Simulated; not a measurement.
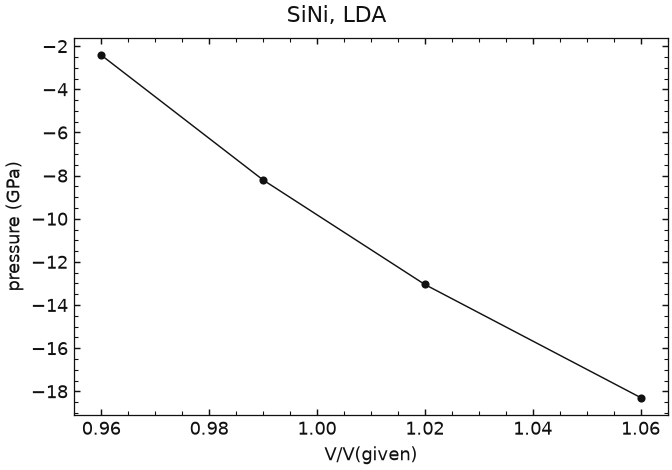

The figure shows the pressure against V/V(given) for SiNi, space group Pmmn (No. 59).

Structure:
```
Si Ni
1.0
     3.02660    0.00000    0.00000
     0.00000    3.27350    0.00000
     0.00000    0.00000    4.69780
Si Ni
2 2
Cartesian
  1.5133 1.6367 3.9570
  0.0000 0.0000 0.7408
  1.5133 1.6367 1.6170
  0.0000 0.0000 3.0808
```

Method: periodic Kohn-Sham DFT of a crystal at fixed atoms, scaled to the stated factor times the given cell; pressure positive in compression. Level: LDA, collinear spin. The state reached is without moments.

- method: frozen-core PAW
- relativity: scalar
- k mesh: 11×10×7
- occupations: Fermi–Dirac
- smearing width: 0.05 eV
- wave cutoff: 420 eV
- PAW set: soft_2

V(given) is 11.64 Å³/atom.

From this curve and the settings, what does the calculation give for the largest field gradient Vzz at the same points?

The largest field gradient Vzz rises from −3.500 1e21 V/m² at V/V(given) 0.96 to −3.319 1e21 V/m² at 1.06.

```json
{"V/V(given)": "0.96", "largest field gradient Vzz (1e21 V/m²)": "-3.500"}
{"V/V(given)": "0.99", "largest field gradient Vzz (1e21 V/m²)": "-3.451"}
{"V/V(given)": "1.02", "largest field gradient Vzz (1e21 V/m²)": "-3.402"}
{"V/V(given)": "1.06", "largest field gradient Vzz (1e21 V/m²)": "-3.319"}
```

Keep in mind: PAW files made with PBE; no gap: field gradients move with the k mesh; the volumes run don't bracket the minimum of the energy, so any equilibrium value is extrapolated; the moment on Ni can depend on the start; the atomic fractions, and in a volume scan the shape, are frozen while scaling, which makes layered, chain and framework solids too stiff.

Cost: 4 timed runs behind this (inputs of 4 atoms) took 41 to 48 s of wall time each, on one thread of Arm Neoverse V1. Launch command: `dft run input.yaml --threads 1 --pin off --max-ram 6144MiB --backend cpu --events-out ev --progress --plain --runs-dir out`. The hosts were shared with other jobs. The program was a development build.
